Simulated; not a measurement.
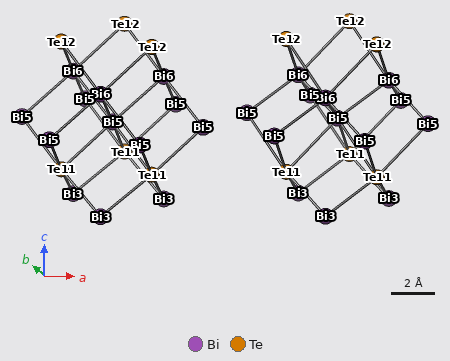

Two geometries of a crystal of BiTe (set up in P-3m1), drawn at one scale. One is the start of a relaxation, the other its converged end. Style: ball-and-stick. Shown: the atoms within 5.0 Å of the atom that moves most (axes of the cell of the calculation), slightly off an axis.

All numbers below come from DFT PBEsol, scalar-relativistic, plane waves, PAW. Set-up: plane-wave cutoff 420 eV; k-point mesh 12 × 12 × 2; occupations gaussian; smearing width 0.02 eV; no spin polarisation; atoms relaxed in a fixed cell; force threshold 0.01 eV/Å; at most 40 steps.

Q: Which of the two is the end point?

A: The right one is the relaxed one. Case: the database's cell, atoms relaxed. The energy falls by 41.0 meV per atom in 4 geometry steps. Largest force component: 1.3 eV/Å at the start, 0.0083 eV/Å at the end. The largest moves, 0.18 Å, are those of Bi5 and Bi6. Bi5 goes along +c. By element the largest moves are Bi 0.18 Å, Te 0.14 Å. The cell doesn't change. Among the contacts that change: Bi5–Bi6 3.269 → 3.052 Å, Bi5–Te11 3.326 → 3.532 Å, Bi3–Te11 3.165 → 3.079 Å. Among the angles between lasting bonds that change: Bi5–Bi6–Te12 178.8° → 169.5°, Bi5–Bi6–Bi5 85.2° → 92.9°, Bi3–Te11–Bi5 176.4° → 170.3°. The space group stays P-3m1 (No. 164). The run took 4.8 min on 2 threads of Arm Neoverse V2 (shared host), peak memory 1.6 GiB.

Limits of the set-up: without a dispersion correction the spacing of layers or molecules that only dispersion holds together is unreliable.
